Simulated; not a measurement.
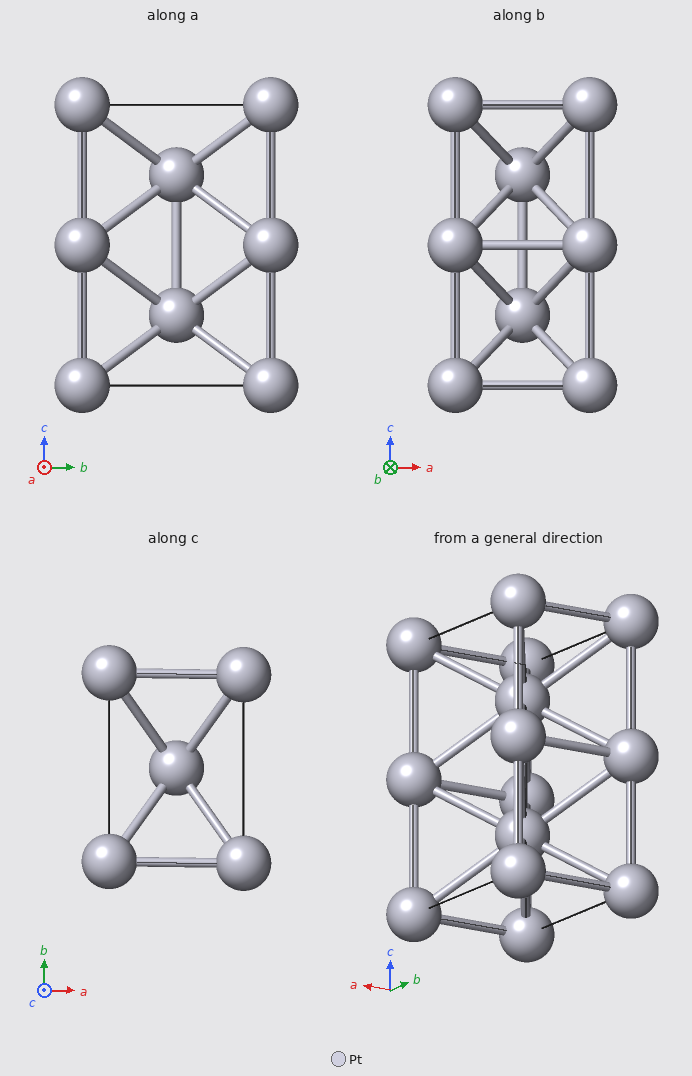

Ball-and-stick model, viewed along the a axis, along the b axis, along the c axis and from a general direction. The edges of the unit cell are marked.

Cell parameters: a = 2.782 Å, b = 3.907 Å, c = 5.813 Å, α = 90.00°, β = 90.00°, γ = 90.77°.

Counted as bonded: Pt–Pt up to 3.12 Å (cut-off distances).

**How many atoms does the cell contain?**

4 (platinum), counting shared atoms by their share.

**How far does the bonding extend?**

The bonds build a three-dimensional framework.

**If the small displacements are ignored, what structure is it?**

Strictly the space group is C2/m (No. 12, within 0.01 Å). It is a distorted form of a face-centred cubic structure, space group Fm-3m (No. 225) within 0.25 Å: face-centred cubic (Cu type).

It derives from a structure listed in the Materials Project. It was relaxed with DFT PBE, scalar-relativistic, plane waves, PAW under a constraint or pressure on the cell, so some stress remains.

Timing: the PBE cell relaxation behind this (4 atoms in its input) needed 15 s of wall time on 8 threads of Arm Neoverse V2, with a peak memory of 0.74 GiB. The host was shared, and the program was a development build.
